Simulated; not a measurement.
Bi₂Se₃: several calculations on one system

Part 1: Relaxation

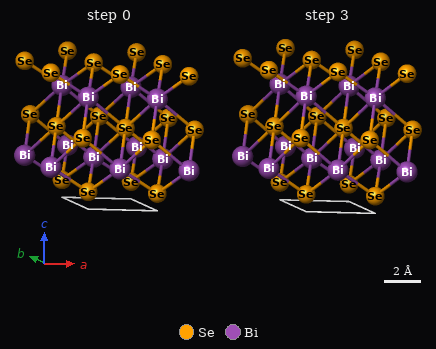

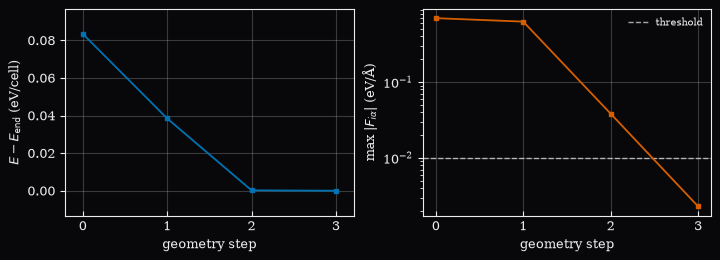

First and last geometry of a relaxation of a slab of composition Bi2Se3, with the history of the run. A ball-and-stick model of the cell of the calculation, outlined in the plane, without the vacuum, seen slightly off an axis.

Case: biaxial strain -0.040, atoms relaxed.

Method: DFT PBE+D3(BJ), scalar-relativistic, plane waves, PAW.

Input file:
```yaml
crystal:
  lattice:
    - [3.9593707967, 0.0, 0.0]
    - [-1.9796853983, 3.4289156929, 0.0]
    - [0.0, 0.0, 39.9824371327]
  atoms:
    - { symbol: Se, position: [0.0, 0.0, 0.4120204152] }
    - { symbol: Bi, position: [0.3333333333, 0.6666666667, 0.4515306527] }
    - { symbol: Se, position: [0.6666666667, 0.3333333333, 0.5] }
    - { symbol: Bi, position: [0.0, 0.0, 0.5484693473] }
    - { symbol: Se, position: [0.3333333333, 0.6666666667, 0.5879795848] }
  periodic: [true, true, false]
basis:
  ecutwfc: 420
kpoints:
  mp_grid: { grid: [12, 12, 1] }
  band_path:
    path:
      - [0, 0, 0]
      - [0.5, 0, 0]
      - [0.3333333333333, 0.3333333333333, 0]
      - [0, 0, 0]
    npoints: 8
hamiltonian:
  xc: pbe
  dispersion: d3bj
scf:
  occupations: { method: gaussian, width: 0.02 }
output:
  forces: true
  stress: true
  eigenvalues: true
  write_density: true
  write_potential: true
  elf: true
  volumetric_format: npy
relax:
  adjacent_minimum: "off"
  f_tol: 0.01
  max_steps: 40
```

Command:
```bash
dft run input.yaml --threads 4 --pin off --max-ram 10240MiB --backend cpu --events-out ev --progress --plain --runs-dir out
```

Q: Did the run converge, and what did it change?

A: It converged. The largest moves, 0.15 Å, are those of Se1 and Se5. Se5 goes along the normal (+c). Largest moves by element: Se 0.15 Å, Bi 0.07 Å. The cell stays as it was. Among the contacts that change: Bi4–Se5 2.779 → 2.826 Å, Bi2–Se3 2.997 → 3.041 Å. After 3 geometry steps the energy has fallen by 83.5 meV per cell of the calculation. The largest force component goes from 0.7 to 0.0023 eV/Å. Cost: 57 s on 4 threads of Intel(R) Xeon(R) Platinum 8488C (Sapphire Rapids), with other jobs on the host, peak memory 1.2 GiB.

| step | E − E(0), meV/atom | largest force component, eV/Å |
| --- | --- | --- |
| 0 | 0.00 | 0.6968 |
| 1 | -9.00 | 0.6275 |
| 2 | -16.65 | 0.0383 |
| 3 | -16.69 | 0.0023 |

Part 2: Relaxation

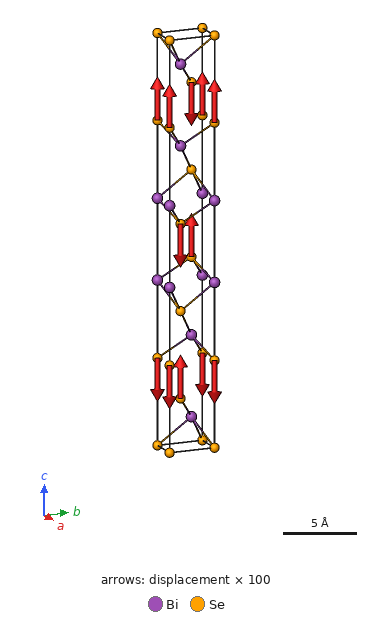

A relaxation of solid Bi2Se3 (set up in R-3m). The starting structure is drawn; red arrows show the displacements (the part carried along by the change of the cell is left out), magnified 100 times.

A ball-and-stick model of the conventional cell (3 times the calculation's cell), seen slightly off an axis. Lengths and directions refer to the drawn axes.

Method: DFT PBE+D3(BJ), scalar-relativistic, plane waves, PAW.

Input
```yaml
crystal:
  lattice:
    - [2.0714992968, 1.1959806766, 9.54533]
    - [-2.0714992968, 1.1959806766, 9.54533]
    - [0.0, -2.3919613533, 9.54533]
  atoms:
    - { symbol: Bi, position: [0.4008, 0.4008, 0.4008] }
    - { symbol: Bi, position: [0.5992, 0.5992, 0.5992] }
    - { symbol: Se, position: [0.0, 0.0, 0.0] }
    - { symbol: Se, position: [0.2117, 0.2117, 0.2117] }
    - { symbol: Se, position: [0.7883, 0.7883, 0.7883] }
basis:
  ecutwfc: 420
kpoints:
  mp_grid: { grid: [12, 12, 12] }
hamiltonian:
  xc: pbe
  dispersion: d3bj
scf:
  occupations: { method: gaussian, width: 0.01 }
output:
  forces: true
  stress: true
  eigenvalues: true
  write_density: true
  write_potential: true
  elf: true
  volumetric_format: npy
relax:
  adjacent_minimum: "off"
  f_tol: 0.005
  max_steps: 80
  cell: { stress_tol: 0.05 }
```

Run as
```bash
dft run input.yaml --threads 4 --pin off --max-ram 10240MiB --backend cpu --events-out ev --progress --plain --runs-dir out
```

Atoms of which element are displaced furthest, and by how much?

Answer. Selenium: up to 0.031 Å, against 0.000 Å for bismuth.

Describe the change and its energy.

Answer. The largest moves relative to the cell, 0.031 Å, are those of Se4 and Se5. Se5 goes along +c. Bi stays in place. Cell: a = b unchanged at 4.143 Å, c 28.636 → 28.487 Å (−0.5 %). Volume −0.5 %. Near-neighbour distances that change, for instance: Bi1–Se5 2.851 → 2.863 Å, Bi1–Se3 3.075 → 3.069 Å. The energy falls by 4.3 meV per cell of the calculation in 3 accepted moves (5 points after the start). Largest force component: 0.16 eV/Å at the start, 0.0033 eV/Å at the end. Pressure: 0.19 GPa at the start and 0.00 GPa at the end. The line search rejected the trial step at point 1 of the run, counted from 0. At 1 point the geometry stayed and the basis and grid were re-selected for the new cell (energy shift of 0.1 meV per cell of the calculation at most each time). The run took 2.2 min on 4 threads of Intel(R) Xeon(R) Platinum 8488C (Sapphire Rapids), on a shared host, peak memory 1.2 GiB.

Part 3: A change

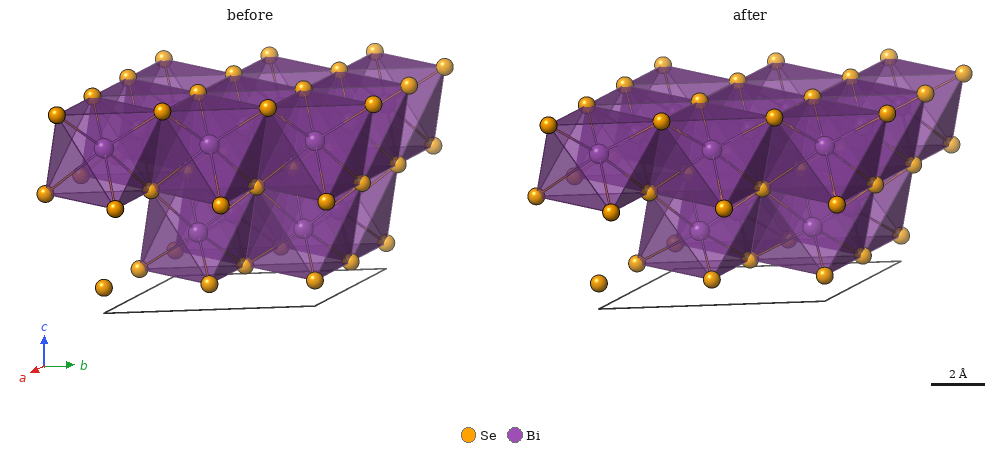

Left: a slab of composition Bi2Se3 (cut from the R-3m phase). Right: the same structure after one change, at the same scale. Style: polyhedral. Shown: the 2 × 2 repeat of the cell, outlined in the plane, without the vacuum, slightly off an axis.

All numbers below come from DFT PBE+D3(BJ), scalar-relativistic, plane waves, PAW. Set-up: plane-wave cutoff 420 eV; k-point mesh 12 × 12 × 1; occupations gaussian; smearing width 0.02 eV; no spin polarisation.

What was changed?

The sheet is strained in its plane (biaxially) by +7.0 %. The atoms are relaxed.

What does the change do?

It costs 67.4 meV per atom. In the plane the drawn cell goes a 8.249 → 8.826 Å (+7.0 %), b 8.249 → 8.826 Å (+7.0 %). The largest moves relative to the cell and the layer's centre, 0.27 Å, are those of Se atoms. By element the largest moves are Se 0.27 Å, Bi 0.12 Å. Among the bonded contacts that change: Bi–Se 2.858 → 2.920 Å, Bi–Se 3.070 → 3.132 Å. The space group stays P-3m1 (No. 164).

Part 4: Series

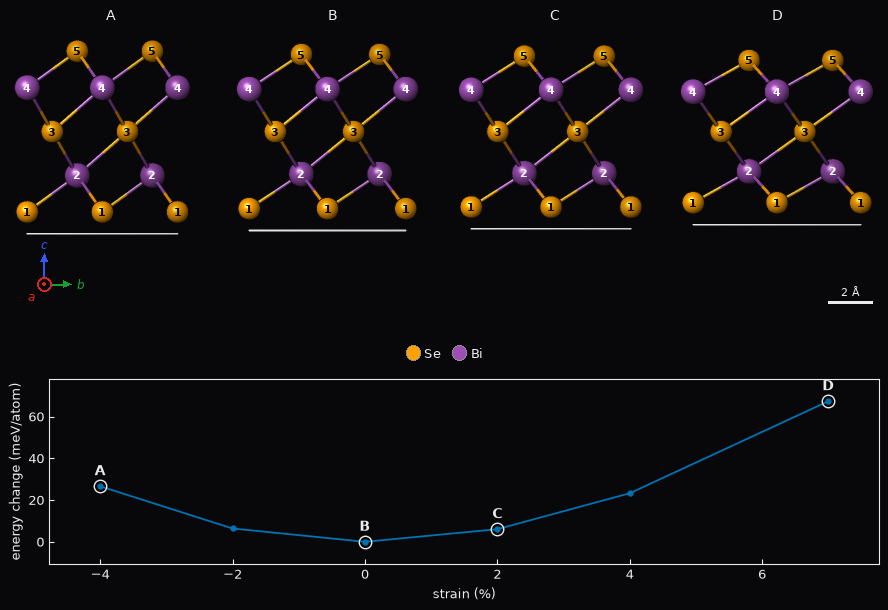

Members of a series of calculations on a slab of composition Bi₂Se₃ (cut from the R-3m phase), marked on the first curve. Style: ball-and-stick. Shown: the 2 × 2 repeat of the cell, outlined in the plane, without the vacuum, along the a axis.

Computed with an electronic-structure code, DFT PBE+D3(BJ), scalar-relativistic, plane waves, PAW. Set-up: plane-wave cutoff 420 eV; k-point mesh 12 × 12 × 1; occupations gaussian; smearing width 0.02 eV; no spin polarisation.

Q: Describe the series.

A: A sheet under strain in its plane, biaxially. A (strain −4.0 %): energy change 26.6 meV/atom. B (strain 0.0 %): energy change 0.0 meV/atom. C (strain 2.0 %): energy change 6.1 meV/atom. D (strain 7.0 %): energy change 67.4 meV/atom. The rest compares A with D. In the plane the drawn cell goes a 7.919 → 8.826 Å (+11.5 %), b 7.919 → 8.826 Å (+11.5 %). Some distances before and after: Bi–Se 2.826 → 2.920 Å, Bi–Se 3.041 → 3.132 Å.
